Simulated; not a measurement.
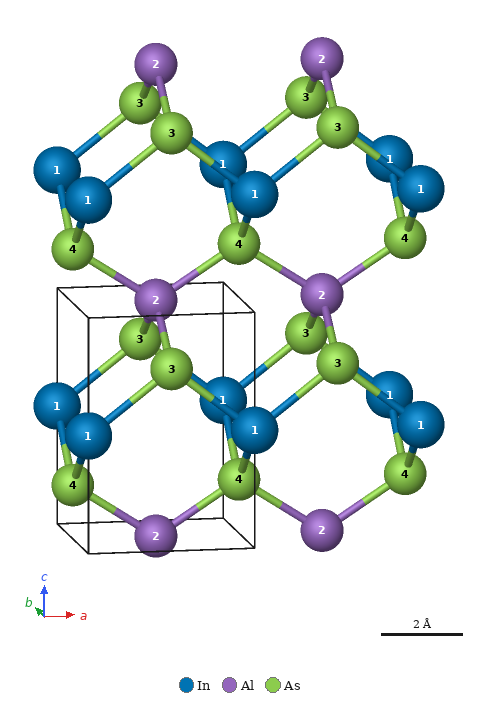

**Figure 1.** The input geometry (ball-and-stick view of the cell of the calculation, repeated 2 × 1 × 2, seen slightly off an axis; atoms are numbered from 1 in the order of the input).

**Run report: AlInAs$_{2}$, single-point calculation**

AlInAs$_{2}$ (4 atoms in the cell), computed with DFT PBE, scalar-relativistic, plane waves, PAW, no spin polarisation.

The structure was made by swapping elements on the sites of another compound; it need not be a known phase. It belongs to a series of runs on one base structure; here: band edges sought over the zone. Figures and captions count atoms from 1; the log counts them from 0 in places.

**Input file**
```yaml
crystal:
  lattice:
    - [4.2029027728, 0.0, 0.0]
    - [0.0, 4.2029027728, 0.0]
    - [0.0, 0.0, 5.9596178348]
  atoms:
    - { symbol: In, position: [0.0, 0.0, 0.5] }
    - { symbol: Al, position: [0.5, 0.5, 0.0] }
    - { symbol: As, position: [0.5, 0.0, 0.7719084289] }
    - { symbol: As, position: [0.0, 0.5, 0.2280915711] }
basis:
  ecutwfc: 420
kpoints:
  mp_grid: { grid: [8, 8, 6] }
  band_path: { path: [VBM, CBM], npoints: 2 }
hamiltonian:
  xc: pbe
scf:
  occupations: { method: gaussian, width: 0.02 }
output:
  forces: true
  stress: true
  eigenvalues: true
checkpoint:
  read: start.run
  write: ck
  compress: false
  write_wavefunctions: false
  write_every: 100000
```

Hardware: 1 thread of Intel Xeon (Granite Rapids), 32 GiB of memory available, shared host.

Launched with:
```bash
dft run input.yaml --threads 1 --pin off --max-ram 2560MiB --backend cpu --events-out ev --progress --plain --runs-dir out
```

**The program's output**
```
Engine: dft, x86_64-unknown-linux-gnu
Pseudopotentials: kind: paw
Pseudopotential: In, paw, valence charge 13, recommended cutoff 420 eV (normal), In.paw
Pseudopotential: Al, paw, valence charge 3, recommended cutoff 420 eV (normal), Al.paw
Pseudopotential: As, paw, valence charge 15, recommended cutoff 420 eV (normal), As.paw
Functional definition: PBE
  parameter kappa = 0.804
  parameter beta = 0.06672455060314922
  exchange = pbe_x(kappa = kappa, mu = beta*pi^2/3)
  correlation = pbe_c(beta = beta)
Crystal: 4 atoms, lattice volume = 105.273 Å³
Basis set: ecut = 420 eV, 2007 PW (Γ), exchange–correlation on 60×60×80 points (8 copies of the dense FFT grid, shifted against one another)
Bands: 28, of which v1, the nominal top of the filled ones, is band 23 counted from 1 (22 counted from 0)
Symmetry: 8 space group operations
Space group: P-4m2 (ITA 115), of the structure as read, at distance tolerance 4.7e-5 Å
k-points: 60 of 384 (time reversal used)
Non-local potential: In, projectors of the file, l = 0: 2, l = 1: 2, l = 2: 2, l = 3: 2
Non-local potential: Al, projectors of the file, l = 0: 2, l = 1: 2, l = 2: 1
Non-local potential: As, projectors of the file, l = 0: 2, l = 1: 2, l = 2: 3, l = 3: 1
PAW form: soft (Blöchl's): semilocal exchange-correlation on the pseudo side does not see the compensation charge
PAW one-centre angular grid: In, 590 points (default); XC on 64 Gauss nodes
PAW one-centre angular grid: Al, 110 points (default); XC on 64 Gauss nodes
PAW one-centre angular grid: As, 590 points (default); XC on 64 Gauss nodes
Initial density: read from a saved state, or passed on in memory by an earlier SCF of this step, an earlier step, the calling program or the single point that the run made first
Initial wavefunctions: pseudopotential atomic-orbital guess
Functional: x = pbe(κ = 0.804, μ = 0.2195149727645171), c = pbe(β = 0.06672455060314922)
iter 1 solved again at ethr=2.82e-7 eV; its pass at ethr=3.10e-3 eV (dr2=1.30e-4 eV) is discarded
SCF iter   1: F=—  HF=-15849.021139 eV  |F-HF|=—  |Δ(HF+E_count)|=         —  Δρ=1.30e-6  dr2=1.43e-9  ethr=2.82e-7  ⟨swp⟩=2.8  Hψ=11530  notcnv=0
eigensolver tolerance schedule: the retry pair's looser diagonalisation over-reported the residual by 90593.69 of it (diagonalisation noise at an unbounded share of the residual, at the tolerance the schedule requests for it); recorded, not acted on — ethr = c·dr2/N_el stays at c = 1.0e-1
preconditioner: auto → Resta (q_TF=auto, 2.377 Å⁻¹)  ε∞=3.4  [insulator: Δε(μ)=0.480 eV  Ē_g=11.989 eV  σ=0.020 eV  W_gap=1.00  n_scr=28 (ndim 8)  ℏωp=18.5 eV  f_vac=0.047  D(μ)=0.00/eV (n_scr^D=0)  ε∞_Penn≈3.4]
SCF iter   2: F=—  HF=-15849.021138 eV  |F-HF|=—  |Δ(HF+E_count)|=   1.36e-6  Δρ=6.24e-7  dr2=5.22e-10  ethr=3.11e-12  ⟨swp⟩=6.9  Hψ=8034  notcnv=0
SCF iter   3: F=-15849.021138 eV  HF=-15849.021138 eV  |F-HF|=1.36e-10  |Δ(HF+E_count)|=  1.15e-10  Δρ=3.82e-7  dr2=1.91e-10  ethr=1.13e-12  ⟨swp⟩=1.3  Hψ=3639  notcnv=0
SCF 1 converged in 3 iterations: F = -15849.021138 eV  dr2 = 1.91e-10
  greatest PAW one-centre occupation: 0.999 electrons in one spin orbital (limit 2), on the As atom at site 3 (counted from 0), in its partial waves of l = 2
NSCF: frozen V_eff on 40 k-points
NSCF: frozen V_eff on 40 k-points
NSCF: frozen V_eff on 40 k-points
NSCF: frozen V_eff on 40 k-points
NSCF: frozen V_eff on 2 k-points
NSCF: frozen V_eff on 15 k-points
NSCF: frozen V_eff on 7 k-points
NSCF: frozen V_eff on 5 k-points
NSCF: frozen V_eff on 5 k-points
NSCF: frozen V_eff on 5 k-points
NSCF: frozen V_eff on 5 k-points
NSCF: frozen V_eff on 3 k-points
SCF converged after 3 iterations
Free energy (F): -15849.021138 eV
Harris-Foulkes:  -15849.021138 eV  (|F-HF|=1.36e-10)
Internal energy: -15849.021138 eV  (E = F + TS)
E sigma→0 (E₀):  -15849.021138 eV
Fermi energy:    6.929508 eV
--- Per-component energies (eV) ---
  E_band       = -602.430959
  E_kinetic    = 471.133446
  E_local      = -5574.764469  (includes V_loc(G=0)·N_el)
  E_nonlocal   = -963.460344
  E_hartree    = 2797.512348
  E_xc         = -412.469646
  E_vxc        = -285.524667  (∫ρ·V_xc dr)
  E_paw        = -8293.768005  (= ΣΔE_a)
  E_vpaw       = 155.160241  (= ΣTr[D̂ρ^β])
  E_aug_tail   = 0.000041  (compensation charges beyond the density's cutoff)
  E_ewald      = -3873.204508
  E_smearing   = -0.000000  (= −TS)
  E_closure    = 0.000000  (closes the sum)
  Σ components = -15849.021138   (vs F -15849.021138, Δ=0.00e0)
--- Forces (eV/Å), atoms counted from 1 ---
  atom   1  In     0.00000000     0.00000000     0.00000000
  atom   2  Al     0.00000000     0.00000000     0.00000000
  atom   3  As    -0.00000000     0.00000000    -0.00227080
  atom   4  As    -0.00000000     0.00000000     0.00227080
  max |Σ_I F_I| component: 7.11e-17 eV/Å
--- Stress (GPa, compression-positive) ---
       -0.027169       0.000000      -0.000000
        0.000000      -0.027169       0.000000
        0.000000       0.000000      -0.031766
  P = ⅓ Tr σ = -0.0287 GPa (-0.287 kbar)
--- Band table (eV; the first three rows and the last of 60) ---
  k-point 0: bands = ["-28.0381", "-28.0381", "-28.0352", "-28.0349", "-28.0215", "-28.0215", "-28.0196", "-28.0190", "-28.0165", "-28.0164", "-7.5651", "-7.4395", "-7.4395", "-7.3812", "-7.3670", "-4.9536", "-3.1414", "1.1620", "4.4362", "4.4362", "6.3968", "6.6893", "6.6893", "7.1691", "8.4567", "8.7825", "10.7101", "10.7101"]
  k-point 1: bands = ["-28.0381", "-28.0381", "-28.0352", "-28.0350", "-28.0215", "-28.0215", "-28.0196", "-28.0190", "-28.0165", "-28.0164", "-7.5667", "-7.4397", "-7.4397", "-7.3804", "-7.3670", "-4.8674", "-3.3276", "1.4473", "4.5249", "4.5249", "5.5113", "6.4604", "6.4604", "7.9307", "8.6104", "9.0070", "10.4366", "11.0623"]
  k-point 2: bands = ["-28.0381", "-28.0381", "-28.0352", "-28.0350", "-28.0215", "-28.0215", "-28.0195", "-28.0191", "-28.0165", "-28.0164", "-7.5699", "-7.4401", "-7.4401", "-7.3790", "-7.3670", "-4.6178", "-3.7537", "2.1556", "4.3832", "4.7673", "4.7673", "5.9810", "5.9810", "8.4902", "9.0909", "9.6103", "9.9028", "11.9203"]
  k-point 59: bands = ["-28.0385", "-28.0380", "-28.0343", "-28.0343", "-28.0223", "-28.0213", "-28.0196", "-28.0196", "-28.0157", "-28.0157", "-7.5379", "-7.5379", "-7.4034", "-7.4012", "-7.3531", "-3.1002", "-3.1002", "1.3234", "1.4839", "3.6492", "3.8602", "3.9834", "3.9834", "10.9989", "10.9989", "11.0006", "11.6591", "11.7713"]
```

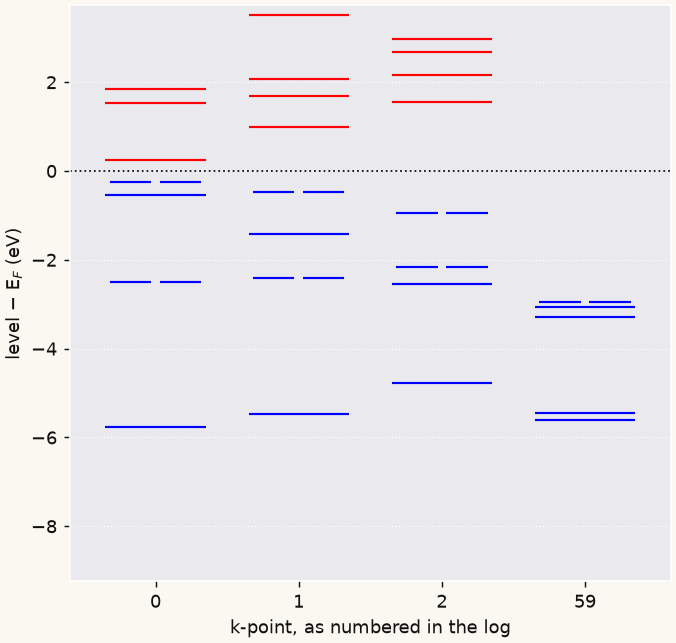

**Figure 2.** Kohn–Sham levels near the Fermi level (dotted) at the few k-points that the log prints; levels within 0.02 eV of each other stand side by side. Among these points the highest filled and lowest empty levels are 0.48 eV apart, which is the gap on the mesh.

**Summary**

```json
{"quantity": "outcome", "value": "converged"}
{"quantity": "space group (tolerance 0.01 Å)", "value": "P-4m2 (115)"}
{"quantity": "electrons treated", "value": "46"}
{"quantity": "free energy", "value": "−15849.0211 eV"}
{"quantity": "Fermi energy", "value": "6.930 eV"}
{"quantity": "gap on the k-point mesh", "value": "0.48 eV"}
{"quantity": "gap on the band path", "value": "0.48 eV"}
{"quantity": "pressure", "value": "−0.03 GPa"}
{"quantity": "largest force (length of the vector)", "value": "0.002 eV/Å"}
{"quantity": "wall time", "value": "14 s"}
{"quantity": "peak memory", "value": "0.45 GiB"}
```
